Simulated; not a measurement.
Ce

The calculation's input:

```
crystal:
  lattice:
    - [0.007831, 2.5677, 2.609494]
    - [2.539077, 0.010876, 2.60645]
    - [2.56842, 2.593999, -0.018467]
  atoms:
    - { symbol: Ce, position: [-0.004873, -3.3e-05, -0.007516], spin: 1.0 }
hamiltonian:
  xc: pbesol
  pseudopotentials: { kind: paw }
magnetization:
  spin_polarized: true
kpoints:
  mp_grid: { grid: [9, 9, 9] }
scf:
  occupations: { method: fermi_dirac, width: 0.05 }
output:
  forces: true
  stress: true
  eigenvalues: true
  write_density: true
  write_potential: true
  elf: true
  volumetric_format: npy
```

Run with:

```sh
dft run input.yaml --threads 2 --pin off --max-ram 5632MiB --backend cpu --events-out ev --progress --plain --runs-dir out
```

Below, planes, directions and counts refer to the conventional cell (a = 3.60 Å, b = 3.64 Å, c = 3.65 Å, α = 119.30°, β = 90.57°, γ = 119.22°).

Space group P-1; changed on purpose from its base cell (cell strained at random at fixed volume); computed pressure about −8 GPa in this cell; the SCF solution may not be the lowest one; no Hubbard U on the f states and no spin–orbit coupling; spin-polarised.

All numbers below come from Kohn-Sham DFT of a periodic cell, PBEsol, built-in PAW.

Question: Predict the valence pseudo-density, electron localisation function and spin density between the atoms.

Answer: Ce–Ce (3.60 Å): the density is about 0.11 e/Å³ at the midpoint; the ELF is about 0.10 at the midpoint (no shared electron pair shows on this line).
Ce–Ce (3.65 Å): the density is about 0.1 e/Å³ at the midpoint; the ELF is about 0.10 at the midpoint: no localised pair shows between them.
The largest spin moments sit on Ce: +0.7 μB in one cell of 1 atoms: parallel main moments, as they must be, since the calculation's own cell holds one magnetic site. The cell of the calculation (1 atoms) carries 0.8 μB of net spin moment.

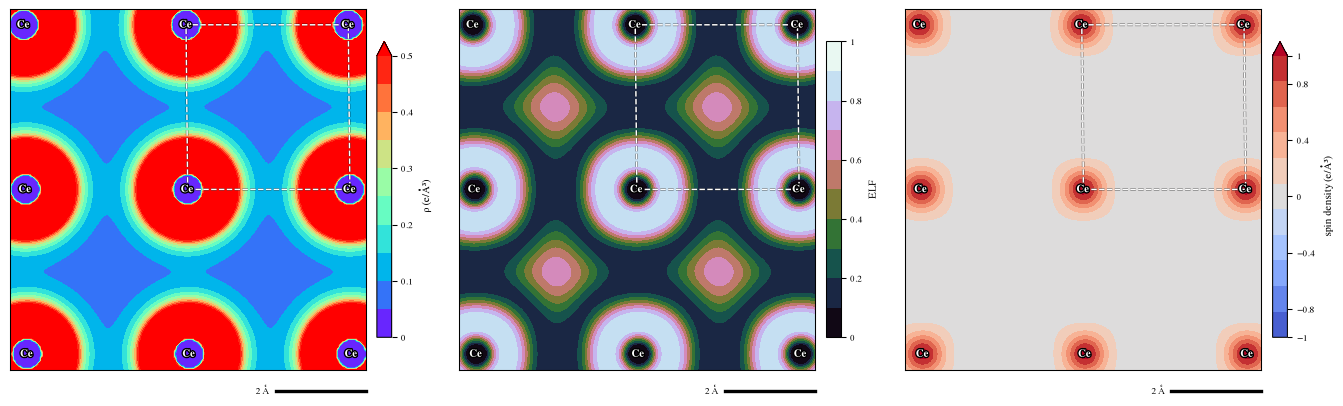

Computed valence pseudo-density, electron localisation function and spin density on the (010) plane of the conventional cell, in this order. 
